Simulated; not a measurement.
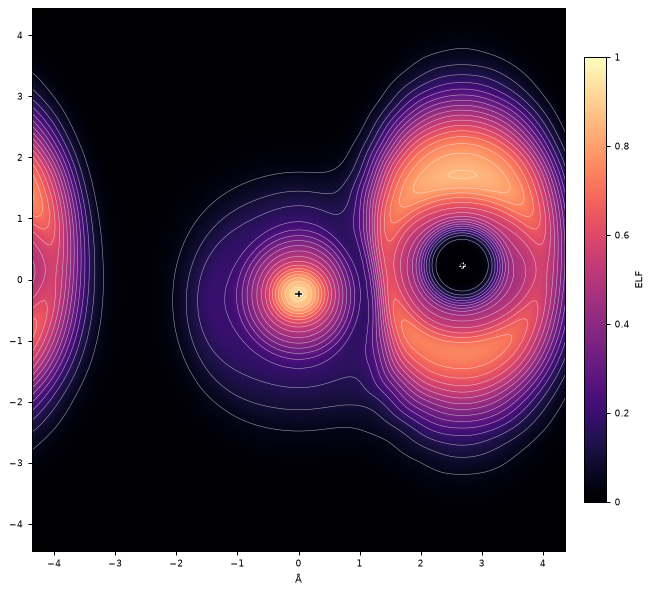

The electron localisation function on a plane through atoms (crosses mark nuclei in the plane).

Computed with an electronic-structure code, DFT PBEsol, scalar-relativistic, plane waves, PAW.

Candidates:
A. Hf4N4F (slab), a = 3.18 Å, b = 3.18 Å, c = 25.75 Å, α = 90.00°, β = 90.00°, γ = 90.00°. Not relaxed (largest force component 1.5 eV/Å); computed without spin polarisation.
B. CdTe (slab), a = 4.64 Å, b = 4.64 Å, c = 24.97 Å, α = 90.00°, β = 90.00°, γ = 120.00°. 

Question: Which candidate gave the map?

Answer: Candidate B: CdTe on the (110) plane of the calculation cell, a cut from vacuum to vacuum, which holds Cd and Te. Cd–Te (2.72 Å): the ELF is about 0.50 at the midpoint.

Of two timed runs behind this (inputs of 2 to 9 atoms), the shorter took 28 s of wall time and the longer 41 s, on 2 to 4 threads of Arm Neoverse N1 or Arm Neoverse V2. The hosts were shared, so the times are rough. The program was a development build.
